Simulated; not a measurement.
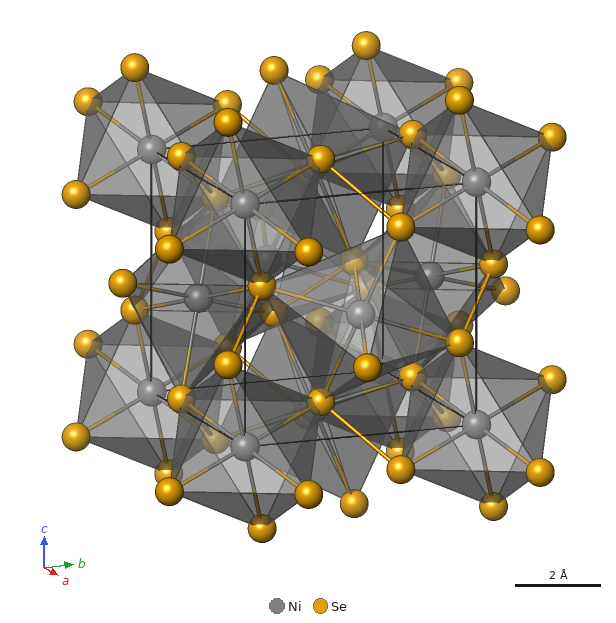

Drawn in the polyhedral manner and seen slightly off an axis. Atoms at the boundary of the conventional unit cell (the box) are drawn once for each face, edge or corner they touch. Some atoms of the next cells are drawn as well.

Cell dimensions are a = 5.94 Å, b = 5.94 Å, c = 5.94 Å, α = 90.00°, β = 90.00°, γ = 90.00°.

The composition is NiSe₂.

Identify the space group.

Pa-3 (No. 205), with Ni on 4a and Se on 8c.

Give the coordination environment of Se.

Three Ni and one Se in a distorted tetrahedral arrangement (about 2.5 Å to Ni, 2.5 Å to Se).

To which atoms is each Ni bonded?

Each Ni has six Se in a distorted octahedral arrangement at about 2.5 Å.

In how many dimensions do the bonds extend?

The bonds build a three-dimensional framework.

How are the polyhedra built and linked?

The polyhedra are NiSe6 octahedra; they share corners.

The model was built from a structure as deposited in the Crystallography Open Database. Earlier steps of the study may have refined or changed the cell and positions. It went into a calculation with the program.

Run time: the PBE single point behind this (12 atoms in its input) took 1.7 min on 2 threads of Arm Neoverse V1. Command: `dft run input.yaml --threads 2 --pin off --max-ram 5120MiB --backend cpu --events-out ev --progress --plain --runs-dir out`. The host was shared, and the program was a development build.
